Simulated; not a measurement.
A series of calculations on Sn₂Pt

## 1. One mode

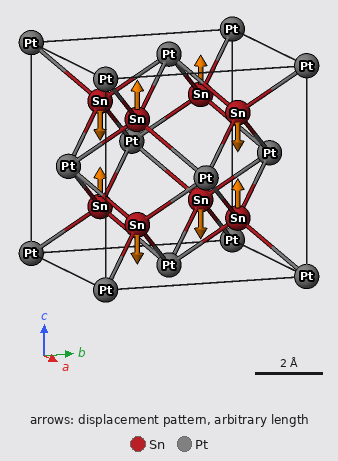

One vibrational mode of solid Sn2Pt at the zone centre. The orange arrows are the displacements of the atoms (eigenvector over the root of the mass), of arbitrary overall length and sign. The picture is a ball-and-stick view of the conventional cell (4 times the calculation's cell), seen slightly off an axis. Lengths and directions refer to the drawn axes.

Theory: DFT LDA, scalar-relativistic, plane waves, PAW.

Input file:
```yaml
crystal:
  lattice:
    - [0.0, 3.2040801406, 3.2040801406]
    - [3.2040801406, 0.0, 3.2040801406]
    - [3.2040801406, 3.2040801406, 0.0]
  atoms:
    - { symbol: Sn, position: [0.25, 0.25, 0.25] }
    - { symbol: Sn, position: [0.75, 0.75, 0.75] }
    - { symbol: Pt, position: [0.0, 0.0, 0.0] }
basis:
  ecutwfc: 420
kpoints:
  mp_grid: { grid: [12, 12, 12] }
hamiltonian:
  xc: lda
scf:
  occupations: { method: fermi_dirac, width: 0.15 }
output:
  eigenvalues: true
phonons:
  method: dfpt
  eigenvectors: true
```

Launched with:
```bash
dft run input.yaml --threads 1 --pin off --max-ram 3072MiB --backend cpu --events-out ev --progress --plain --runs-dir out
```

The frequencies depend somewhat on the k-mesh and the smearing.

**Describe the mode and give its frequency.**

This is the T₂g mode (triply degenerate; one member of the set is drawn) at 145 cm⁻¹, the highest optical level, Raman-active by symmetry. The Pt atoms stay at rest; atoms of one kind move against one another, with no net shift of their sublattice.

## 2. One mode

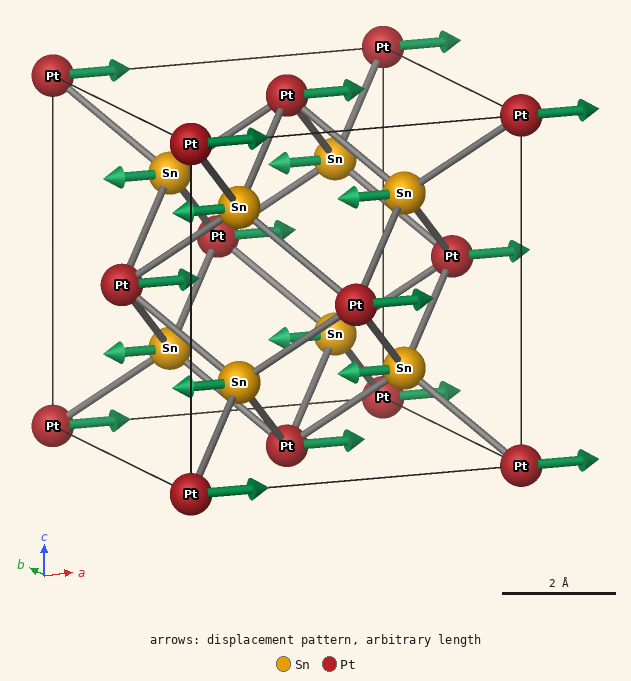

One vibrational mode of a crystal of Sn2Pt at 0.98 times its rest volume at the zone centre. The green arrows are the displacements of the atoms (eigenvector over the root of the mass), of arbitrary overall length and sign. Style: ball-and-stick. Shown: the conventional cell (4 times the calculation's cell), slightly off an axis. Lengths and directions refer to the drawn axes.

Method: DFT LDA, scalar-relativistic, plane waves, PAW.

Input file:
```yaml
crystal:
  lattice:
    - [0.0, 3.1825755991, 3.1825755991]
    - [3.1825755991, 0.0, 3.1825755991]
    - [3.1825755991, 3.1825755991, 0.0]
  atoms:
    - { symbol: Sn, position: [0.25, 0.25, 0.25] }
    - { symbol: Sn, position: [0.75, 0.75, 0.75] }
    - { symbol: Pt, position: [0.0, 0.0, 0.0] }
basis:
  ecutwfc: 420
kpoints:
  mp_grid: { grid: [12, 12, 12] }
hamiltonian:
  xc: lda
scf:
  occupations: { method: fermi_dirac, width: 0.15 }
output:
  eigenvalues: true
phonons:
  method: dfpt
  eigenvectors: true
```

Run as
```bash
dft run input.yaml --threads 1 --pin off --max-ram 3072MiB --backend cpu --events-out ev --progress --plain --runs-dir out
```

The frequencies depend somewhat on the k-mesh and the smearing.

Q: Describe the mode and give its frequency.

A: This is the T₁u mode (triply degenerate; one member of the set is drawn) at 4.22 THz, the lowest optical level, infrared-active by symmetry. The Pt sublattice moves against the Sn sublattice, along a; the kinetic energy is shared as Pt 55 %, Sn 45 %. In this calculation the crystal has no gap, so free carriers would screen its infrared response.

## 3. Softest mode

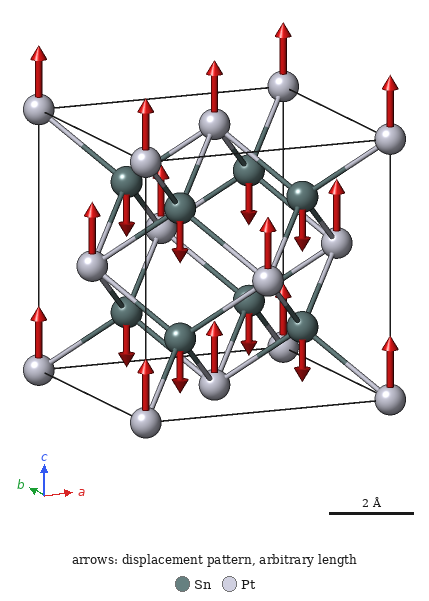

The lowest optical mode of a crystal of Sn$_{2}$Pt relaxed at 2 GPa, space group Fm-3m (No. 225), at the zone centre. The red arrows are the displacements of the atoms (eigenvector over the root of the mass), of arbitrary overall length and sign. The picture is a ball-and-stick view of the conventional cell (4 times the calculation's cell), seen slightly off an axis. Lengths and directions refer to the drawn axes.

Theory: DFT LDA, scalar-relativistic, plane waves, PAW.

The input:
```yaml
crystal:
  lattice:
    - [0.0, 3.1860783447, 3.1860783447]
    - [3.1860783447, 0.0, 3.1860783447]
    - [3.1860783447, 3.1860783447, 0.0]
  atoms:
    - { symbol: Sn, position: [0.25, 0.25, 0.25] }
    - { symbol: Sn, position: [0.75, 0.75, 0.75] }
    - { symbol: Pt, position: [0.0, 0.0, 0.0] }
basis:
  ecutwfc: 420
kpoints:
  mp_grid: { grid: [12, 12, 12] }
hamiltonian:
  xc: lda
scf:
  occupations: { method: fermi_dirac, width: 0.15 }
output:
  eigenvalues: true
phonons:
  method: dfpt
  eigenvectors: true
```

Run as
```bash
dft run input.yaml --threads 1 --pin off --max-ram 3072MiB --backend cpu --events-out ev --progress --plain --runs-dir out
```

The frequencies depend somewhat on the k-mesh and the smearing.

Is this crystal at a minimum with respect to the drawn distortion?

Yes: this softest mode has a real frequency, and so have all others here. That speaks for this wave vector alone: the rest of the zone isn't judged here. This is the T₁u mode (triply degenerate; one member of the set is drawn) at 140 cm⁻¹, the lowest optical level, infrared-active by symmetry. The Pt sublattice moves against the Sn sublattice, along c; the kinetic energy is shared as Pt 55 %, Sn 45 %. In this calculation the crystal has no gap, so free carriers would screen its infrared response.

## 4. Softest mode

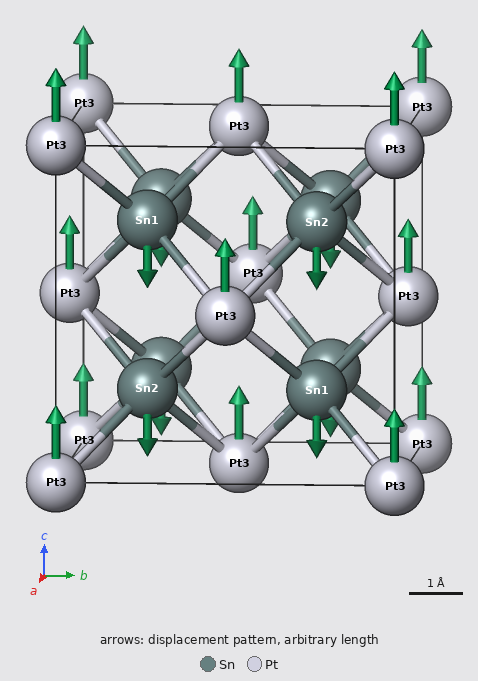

The lowest optical mode of a crystal of Sn2Pt at 1.02 times its rest volume, space group Fm-3m (No. 225), at the zone centre. Displacements are drawn as green arrows; their common scale and sign are arbitrary. A ball-and-stick model of the conventional cell (4 times the calculation's cell), seen from a free direction. Lengths and directions refer to the drawn axes.

Theory: DFT LDA, scalar-relativistic, plane waves, PAW.

Input
```yaml
crystal:
  lattice:
    - [0.0, 3.2252998328, 3.2252998328]
    - [3.2252998328, 0.0, 3.2252998328]
    - [3.2252998328, 3.2252998328, 0.0]
  atoms:
    - { symbol: Sn, position: [0.25, 0.25, 0.25] }
    - { symbol: Sn, position: [0.75, 0.75, 0.75] }
    - { symbol: Pt, position: [0.0, 0.0, 0.0] }
basis:
  ecutwfc: 420
kpoints:
  mp_grid: { grid: [12, 12, 12] }
hamiltonian:
  xc: lda
scf:
  occupations: { method: fermi_dirac, width: 0.15 }
output:
  eigenvalues: true
phonons:
  method: dfpt
  eigenvectors: true
```

Launched with:
```bash
dft run input.yaml --threads 1 --pin off --max-ram 3072MiB --backend cpu --events-out ev --progress --plain --runs-dir out
```

The frequencies depend somewhat on the k-mesh and the smearing.

Is this crystal at a minimum with respect to the drawn distortion?

Answer. Yes: this softest mode has a real frequency, and so have all others here. That speaks for this wave vector alone: the rest of the zone isn't judged here. This is the T₁u mode (triply degenerate; one member of the set is drawn) at 127 cm⁻¹, the lowest optical level, infrared-active by symmetry. The Pt sublattice moves against the Sn sublattice, along c; the kinetic energy is shared as Pt 55 %, Sn 45 %. In this calculation the crystal has no gap, so free carriers would screen its infrared response.

Cost: 4 timed runs behind this (LDA phonon) took 75 to 85 s of wall time each, on one thread of Arm Neoverse V2. The hosts were shared, and the program was a development build.
